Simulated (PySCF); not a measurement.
Run report: PbTe, band-structure run

- system: PbTe (Fm-3m, 2 atoms in the cell)
- method: Kohn-Sham DFT of a periodic cell in Gaussian orbitals, r2SCAN, DZVP-MOLOPT-SR/GTH-PBE, no spin polarisation (PySCF 2.14.0)

The structure derives from an entry of the Crystallography Open Database.

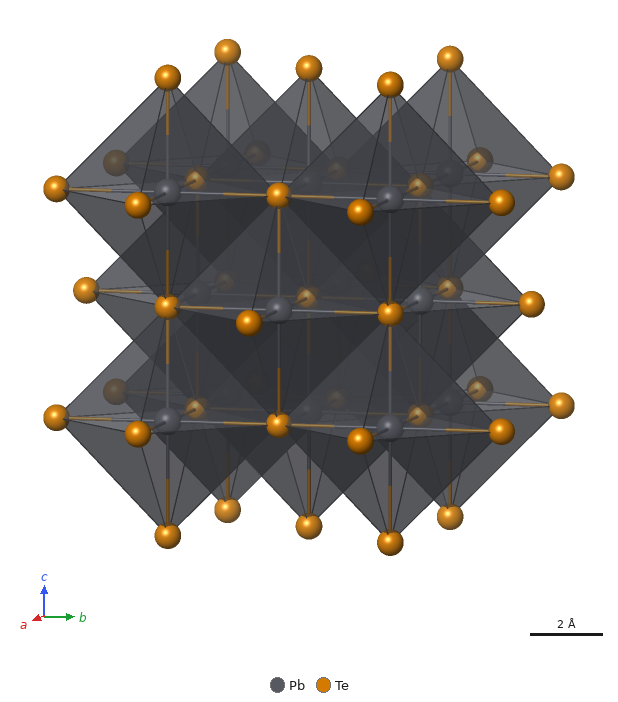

Figure 1. The input geometry (polyhedral view of the cell 4 times as large as that of the calculation, set on its symmetry axes, seen slightly off an axis; polyhedra are completed across the faces of the cell).

**Results in brief**

- outcome: converged
- space group (tolerance 0.01 Å): Fm-3m (225)
- electrons treated: 10
- free energy: −319.9072 eV
- total energy: −319.9072 eV
- Fermi energy of the self-consistent step: 5.500 eV
- gap on the k-point mesh: 0.88 eV
- gap on the band path: 0.88 eV
- hardware: 4 threads of Arm Neoverse V1, 24 GiB of memory available, shared host
- wall time: 2.9 min (CPU time 11 min)
- peak memory: 5.5 GiB

**Remarks**

Spin–orbit coupling is left out, which matters for Pb.

**The input**
```python
import json
import numpy as np
from pyscf.pbc import gto, scf, dft, df

cell = gto.Cell()
cell.basis = {'Pb': 'DZVP-MOLOPT-SR-GTH-q4', 'Te': 'DZVP-MOLOPT-SR-GTH-q6'}
cell.pseudo = {'Pb': 'GTH-PBE-q4', 'Te': 'GTH-PBE-q6'}
cell.fromfile('TePb.cif')
cell.ke_cutoff = 58  # hartree
cell.exp_to_discard = 0.02
cell.precision = 1e-08
cell.space_group_symmetry = True
cell.symmorphic = False
cell.max_memory = 5880  # MB
cell.verbose = 4
cell.build()

res = {}
kpts = cell.make_kpts([6, 6, 6], space_group_symmetry=True, time_reversal_symmetry=True)
cell.space_group_symmetry = False  # the mesh holds the operations; no search on the supercells of the integral code
mf = dft.KRKS(cell, kpts, xc='r2scan')
mf = mf.multigrid_numint()
mf = mf.smearing(sigma=0.00183747, method='fermi')  # hartree
mf.conv_tol = 1e-07
mf.max_cycle = 60

mf.kernel()
res.update(converged=bool(mf.converged), e_tot=mf.e_tot, nelec=cell.nelectron, nao=cell.nao, mesh=list(map(int, cell.mesh)), a=cell.lattice_vectors().tolist(), coords=cell.atom_coords().tolist(),
           mo_energy=[np.real(x).tolist() for x in mf.mo_energy], mo_occ=[np.real(x).tolist() for x in mf.mo_occ])
res.update(e_free=mf.e_free, e_zero=mf.e_zero)
res.update(kpts=kpts.kpts_scaled_ibz.tolist(), weights=kpts.weights_ibz.tolist())
res['parts'] = {k: float(np.real(v)) for k, v in mf.scf_summary.items() if np.isscalar(v)}
json.dump(res, open('results.json', 'w'))
if not mf.converged:
    raise SystemExit('SCF not converged')

print('levels (eV)')
for i, kp in enumerate(res['kpts'][:40]):
    print('k %7.4f %7.4f %7.4f  ' % tuple(kp), ' '.join('%.3f' % (x * 27.211386) for x in res['mo_energy'][i][:10]))

mf = mf.to_khf()  # unfold to the whole mesh
kpts = mf.kpts
# Mulliken populations
dm, s = np.asarray(mf.make_rdm1()), np.asarray(mf.get_ovlp())
sites = cell.aoslice_by_atom()[:, 2:]
tot = np.einsum('kij,kji->i', dm, s).real / len(kpts)
res['mulliken'] = [cell.atom_charge(i) - tot[a0:a1].sum() for i, (a0, a1) in enumerate(sites)]
print('Mulliken charges', np.round(res['mulliken'], 5))

scaled = np.array([[0.0, 0.0, 0.0], [0.1, 0.0, 0.1], [0.2, 0.0, 0.2], [0.3, 0.0, 0.3], [0.4, 0.0, 0.4], [0.5, 0.0, 0.5], [0.5, 0.125, 0.625], [0.5, 0.25, 0.75], [0.375, 0.375, 0.75], [0.3125, 0.3125, 0.625], [0.25, 0.25, 0.5], [0.1875, 0.1875, 0.375], [0.125, 0.125, 0.25], [0.0625, 0.0625, 0.125], [0.0, 0.0, 0.0], [0.1, 0.1, 0.1], [0.2, 0.2, 0.2], [0.3, 0.3, 0.3], [0.4, 0.4, 0.4], [0.5, 0.5, 0.5], [0.53125, 0.4375, 0.53125], [0.5625, 0.375, 0.5625], [0.59375, 0.3125, 0.59375], [0.625, 0.25, 0.625], [0.5625, 0.25, 0.6875], [0.5, 0.25, 0.75], [0.5, 0.3, 0.7], [0.5, 0.35, 0.65], [0.5, 0.4, 0.6], [0.5, 0.45, 0.55], [0.5, 0.5, 0.5], [0.475, 0.475, 0.55], [0.45, 0.45, 0.6], [0.425, 0.425, 0.65], [0.4, 0.4, 0.7], [0.375, 0.375, 0.75], [0.625, 0.25, 0.625], [0.583333, 0.166667, 0.583333], [0.541667, 0.083333, 0.541667], [0.5, 0.0, 0.5]])  # GXWKGLUWLK,UX
e_kn = mf.get_bands(cell.get_abs_kpts(scaled))[0]
res.update(band_k=np.asarray(scaled).tolist(), bands=np.asarray(e_kn).real.tolist())
for kp, e in zip(scaled, np.asarray(e_kn).real):
    print('k %7.4f %7.4f %7.4f  ' % tuple(kp), ' '.join('%8.3f' % (x * 27.211386) for x in e[:11]))
res['done'] = True
json.dump(res, open('results.json', 'w'))
```

**File TePb.cif**
```
data_TePb
_cell_length_a 4.56932402
_cell_length_b 4.56932402
_cell_length_c 4.56932402
_cell_angle_alpha 60.00000000
_cell_angle_beta 60.00000000
_cell_angle_gamma 60.00000000
_space_group_name_H-M_alt 'P1'
_space_group_name_Hall 'P 1'
_space_group_IT_number 1
loop_
_space_group_symop_operation_xyz
'x,y,z'
loop_
_atom_site_label
_atom_site_type_symbol
_atom_site_symmetry_multiplicity
_atom_site_Wyckoff_symbol
_atom_site_fract_x
_atom_site_fract_y
_atom_site_fract_z
_atom_site_occupancy
Pb1 Pb 1 a 0.0000000000 0.0000000000 0.0000000000 1
Te1 Te 1 a 0.5000000000 0.5000000000 0.5000000000 1
```

Launch command:
```bash
OMP_NUM_THREADS=4 python -u run.py > log
```

**What the program printed**
```
Discarded 0 diffused primitive functions, 0 contracted functions
time reversal: False
k-points in IBZ                         weights
  0:  0.000000,  0.000000,  0.000000    1/216
  1:  0.500000,  0.500000,  0.000000    3/216
  2:  0.500000,  0.500000,  0.500000    4/216
  3:  0.666667,  0.666667, -0.000000    6/216
  4:  0.666667,  0.666667,  0.333333    12/216
  5:  0.666667,  0.666667,  0.666667    8/216
  6:  0.833333,  0.500000,  0.333333    12/216
  7:  0.833333,  0.500000,  0.500000    24/216
  8:  0.833333,  0.666667,  0.333333    24/216
  9:  0.833333,  0.666667,  0.500000    24/216
 10:  0.833333,  0.833333,  0.000000    6/216
 11:  0.833333,  0.833333,  0.166667    24/216
 12:  0.833333,  0.833333,  0.333333    24/216
 13:  0.833333,  0.833333,  0.500000    24/216
 14:  0.833333,  0.833333,  0.666667    12/216
 15:  0.833333,  0.833333,  0.833333    8/216

******** <class 'pyscf.pbc.scf.smearing.SmearingKsymAdaptedKRKS'> ********
method = SmearingKsymAdaptedKRKS
initial guess = minao
damping factor = 0
level_shift factor = 0
DIIS = <class 'pyscf.scf.diis.CDIIS'>
diis_start_cycle = 1
diis_space = 8
diis_damp = 0
SCF conv_tol = 1e-07
SCF conv_tol_grad = None
SCF max_cycles = 60
direct_scf = True
direct_scf_tol = 1e-13

******** PBC SCF flags ********
N kpts (BZ) = 216
N kpts (IBZ) = 16
Exchange divergence treatment (exxdiv) = ewald
    madelung (= occupied orbital energy shift) = 0.06257620253912961
    Total energy shift due to Ewald probe charge = -1/2 * Nelec*madelung = -0.312881012696
DF object = <pyscf.pbc.df.fft.FFTDF object>
XC functionals = r2scan
small_rho_cutoff = 0
Uniform grid, mesh = [31 31 31]
Set gradient conv threshold to 0.000316228
nelec by numeric integration = 10.00000000000001
init E= -11.6217946454003
    sigma = 0.00183747  Optimized mu = 0.206745704464  entropy = 0.000103685124399
nelec by numeric integration = 10.000000000000014
    Total E(T) = -11.7527115420422  Free energy = -11.7527117325605  E0 = -11.7527116373013
cycle= 1 E= -11.7527115420422  delta_E= -0.131  |g|= 0.262  |ddm|=  8.8
    sigma = 0.00183747  Optimized mu = 0.204805510306  entropy = 0.000374797085657
nelec by numeric integration = 10.00000000000001
    Total E(T) = -11.7522207509211  Free energy = -11.7522214395995  E0 = -11.7522210952603
cycle= 2 E= -11.7522207509211  delta_E= 0.000491  |g|= 0.274  |ddm|= 1.94
    sigma = 0.00183747  Optimized mu = 0.201798500827  entropy = 0.000108750251003
nelec by numeric integration = 10.00000000000001
    Total E(T) = -11.756364870499  Free energy = -11.7563650703243  E0 = -11.7563649704117
cycle= 3 E= -11.756364870499  delta_E= -0.00414  |g|= 0.0118  |ddm|= 0.989
    sigma = 0.00183747  Optimized mu = 0.20213780221  entropy = 0.000114335625536
nelec by numeric integration = 10.000000000000014
    Total E(T) = -11.7563727996643  Free energy = -11.7563730097526  E0 = -11.7563729047084
cycle= 4 E= -11.7563727996643  delta_E= -7.93e-06  |g|= 0.000616  |ddm|= 0.0425
    sigma = 0.00183747  Optimized mu = 0.202123830024  entropy = 0.000114428748393
nelec by numeric integration = 10.00000000000001
    Total E(T) = -11.7563728182166  Free energy = -11.756373028476  E0 = -11.7563729233463
cycle= 5 E= -11.7563728182166  delta_E= -1.86e-08  |g|= 2.39e-05  |ddm|= 0.00254
    sigma = 0.00183747  Optimized mu = 0.202123427968  entropy = 0.000114411648231
```

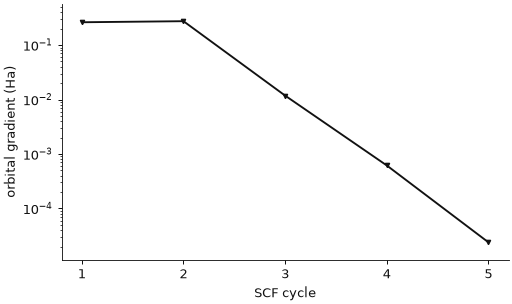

Figure 2. Convergence of the self-consistent field: orbital gradient against the SCF cycle. The residual falls almost steadily, with no more than small rises.

```
nelec by numeric integration = 10.000000000000014
    Total E(T) = -11.7563728182452  Free energy = -11.7563730284732  E0 = -11.7563729233592
Extra cycle  E= -11.7563728182452  delta_E= -2.86e-11  |g|= 2.3e-05  |ddm|= 0.00015
converged SCF energy = -11.7563728182452
levels (eV)
k  0.0000  0.0000  0.0000   -7.579 -0.705 3.531 3.531 3.531 9.442 9.442 9.442 11.316 11.316
k  0.5000  0.5000  0.0000   -5.911 -2.604 0.220 1.993 1.993 8.600 10.977 10.977 12.284 15.714
k  0.5000  0.5000  0.5000   -6.060 -3.996 3.923 3.923 5.062 5.938 6.282 6.282 14.897 16.874
k  0.6667  0.6667 -0.0000   -6.447 -2.466 1.910 2.311 2.311 9.042 9.565 10.358 10.358 15.049
k  0.6667  0.6667  0.3333   -5.811 -3.543 0.905 2.866 3.251 8.106 8.229 11.056 12.014 14.761
k  0.6667  0.6667  0.6667   -6.655 -3.054 3.769 3.769 4.631 6.713 6.905 6.905 13.175 13.935
k  0.8333  0.5000  0.3333   -5.771 -3.181 0.564 1.417 3.621 7.976 9.855 11.601 11.603 14.678
k  0.8333  0.5000  0.5000   -5.969 -3.014 0.865 2.301 2.464 9.182 9.675 10.174 11.076 17.090
k  0.8333  0.6667  0.3333   -5.811 -3.549 1.441 1.567 4.501 6.587 9.937 10.274 12.637 12.963
k  0.8333  0.6667  0.5000   -6.199 -3.140 1.748 2.203 3.916 7.335 9.002 9.957 11.322 15.578
k  0.8333  0.8333  0.0000   -7.260 -1.566 3.065 3.065 4.602 6.863 9.571 9.571 10.315 13.049
k  0.8333  0.8333  0.1667   -6.736 -2.574 2.880 2.968 3.712 7.369 8.774 8.804 10.565 14.873
k  0.8333  0.8333  0.3333   -6.044 -3.692 2.476 3.154 3.648 7.450 7.540 8.478 12.378 15.964
k  0.8333  0.8333  0.5000   -6.235 -3.467 2.118 3.781 4.433 6.641 6.672 9.288 13.196 14.016
k  0.8333  0.8333  0.6667   -6.947 -2.343 2.549 4.063 4.784 6.678 6.868 9.588 12.023 12.269
k  0.8333  0.8333  0.8333   -7.337 -1.522 3.587 3.587 3.975 8.234 8.338 8.338 11.751 11.992
Mulliken charges [ 0.37003 -0.37003]
nelec by numeric integration = 10.00000000000001
k  0.0000  0.0000  0.0000     -7.579   -0.705    3.531    3.531    3.531    9.442    9.442    9.442   11.316   11.316   11.316
k  0.1000  0.0000  0.1000     -7.464   -1.095    3.344    3.344    4.148    7.896    9.452    9.452   10.891   11.994   11.994
k  0.2000  0.0000  0.2000     -7.124   -1.797    2.906    2.906    4.342    6.962    9.681    9.681   10.014   13.717   13.717
k  0.3000  0.0000  0.3000     -6.624   -2.348    2.442    2.442    2.515    8.803    9.237   10.168   10.168   14.823   16.182
k  0.4000  0.0000  0.4000     -6.129   -2.591    0.898    2.111    2.111    8.758   10.716   10.716   11.051   15.447   18.287
k  0.5000  0.0000  0.5000     -5.911   -2.604    0.220    1.993    1.993    8.600   10.977   10.977   12.284   15.714   18.330
k  0.5000  0.1250  0.6250     -5.821   -3.001    0.416    1.638    2.993    8.931    9.355   11.307   11.879   15.873   16.766
k  0.5000  0.2500  0.7500     -5.716   -3.354    0.956    0.956    4.563    6.766   10.866   10.866   12.708   12.708   17.458
k  0.3750  0.3750  0.7500     -5.783   -3.329    0.612    2.496    2.772    8.947    8.967   10.750   11.517   15.783   16.546
k  0.3125  0.3125  0.6250     -5.879   -3.567    1.077    3.079    3.514    7.714    7.855   10.820   12.800   14.298   14.930
k  0.2500  0.2500  0.5000     -6.283   -3.275    1.674    3.740    4.352    6.807    6.852   10.167   13.114   13.554   15.139
k  0.1875  0.1875  0.3750     -6.790   -2.609    2.333    4.085    4.860    6.486    6.675    9.692   12.244   12.534   15.017
k  0.1250  0.1250  0.2500     -7.218   -1.788    2.945    3.901    4.415    7.378    7.507    9.460   11.682   11.844   13.218
k  0.0625  0.0625  0.1250     -7.489   -1.037    3.377    3.636    3.809    8.674    8.720    9.425   11.397   11.446   11.831
k  0.0000  0.0000  0.0000     -7.579   -0.705    3.531    3.531    3.531    9.442    9.442    9.442   11.316   11.316   11.316
k  0.1000  0.1000  0.1000     -7.493   -1.031    3.550    3.550    3.719    8.898    8.948    8.948   11.492   11.568   11.568
k  0.2000  0.2000  0.2000     -7.231   -1.813    3.613    3.613    4.113    7.896    8.021    8.021   11.935   12.278   12.278
k  0.3000  0.3000  0.3000     -6.816   -2.750    3.724    3.724    4.509    6.976    7.149    7.149   12.787   13.443   13.443
k  0.4000  0.4000  0.4000     -6.332   -3.596    3.857    3.857    4.859    6.268    6.520    6.520   14.041   15.075   15.075
k  0.5000  0.5000  0.5000     -6.060   -3.996    3.924    3.924    5.062    5.938    6.282    6.282   14.897   16.874   16.874
k  0.5312  0.4375  0.5312     -6.026   -3.938    3.203    3.691    4.425    6.461    6.620    7.399   14.254   15.853   16.359
k  0.5625  0.3750  0.5625     -5.935   -3.779    2.029    3.237    3.730    7.368    7.376    9.130   12.958   15.038   15.961
k  0.5938  0.3125  0.5938     -5.828   -3.558    1.087    2.809    3.178    8.212    8.284   10.686   11.694   15.081   15.998
k  0.6250  0.2500  0.6250     -5.783   -3.329    0.612    2.496    2.772    8.947    8.967   10.750   11.517   15.783   16.546
k  0.5625  0.2500  0.6875     -5.754   -3.337    0.700    1.567    3.859    7.545   10.061   11.364   11.471   14.154   17.878
k  0.5000  0.2500  0.7500     -5.716   -3.354    0.956    0.956    4.563    6.766   10.866   10.866   12.708   12.708   17.458
k  0.5000  0.3000  0.7000     -5.753   -3.432    1.134    1.185    4.538    6.695   10.561   10.708   12.593   12.705   17.954
k  0.5000  0.3500  0.6500     -5.845   -3.616    1.644    1.814    4.480    6.524    9.527    9.935   12.757   13.204   17.945
k  0.5000  0.4000  0.6000     -5.951   -3.809    2.421    2.709    4.437    6.337    8.140    8.627   13.441   14.276   17.395
k  0.5000  0.4500  0.5500     -6.031   -3.947    3.340    3.617    4.575    6.179    6.820    7.211   14.358   15.734   16.893
k  0.5000  0.5000  0.5000     -6.060   -3.996    3.924    3.924    5.062    5.938    6.282    6.282   14.897   16.874   16.874
k  0.4750  0.4750  0.5500     -6.038   -3.959    3.424    3.767    4.581    6.303    6.506    7.080   14.463   16.119   16.478
k  0.4500  0.4500  0.6000     -5.976   -3.853    2.490    3.424    3.991    6.996    7.044    8.429   13.503   15.259   16.074
k  0.4250  0.4250  0.6500     -5.891   -3.695    1.609    3.056    3.492    7.706    7.753    9.804   12.424   14.954   15.918
k  0.4000  0.4000  0.7000     -5.811   -3.511    0.949    2.736    3.085    8.374    8.444   10.926   11.475   15.187   16.065
k  0.3750  0.3750  0.7500     -5.783   -3.329    0.612    2.496    2.772    8.947    8.967   10.750   11.517   15.783   16.546
k  0.6250  0.2500  0.6250     -5.783   -3.329    0.612    2.496    2.772    8.947    8.967   10.750   11.517   15.783   16.546
k  0.5833  0.1667  0.5833     -5.833   -3.003    0.396    2.220    2.375    9.171    9.859   10.325   11.915   16.888   17.328
k  0.5417  0.0833  0.5417     -5.889   -2.718    0.264    2.050    2.096    8.777   10.634   10.747   12.186   16.180   17.892
k  0.5000  0.0000  0.5000     -5.911   -2.604    0.220    1.993    1.993    8.600   10.977   10.977   12.284   15.714   18.330
```
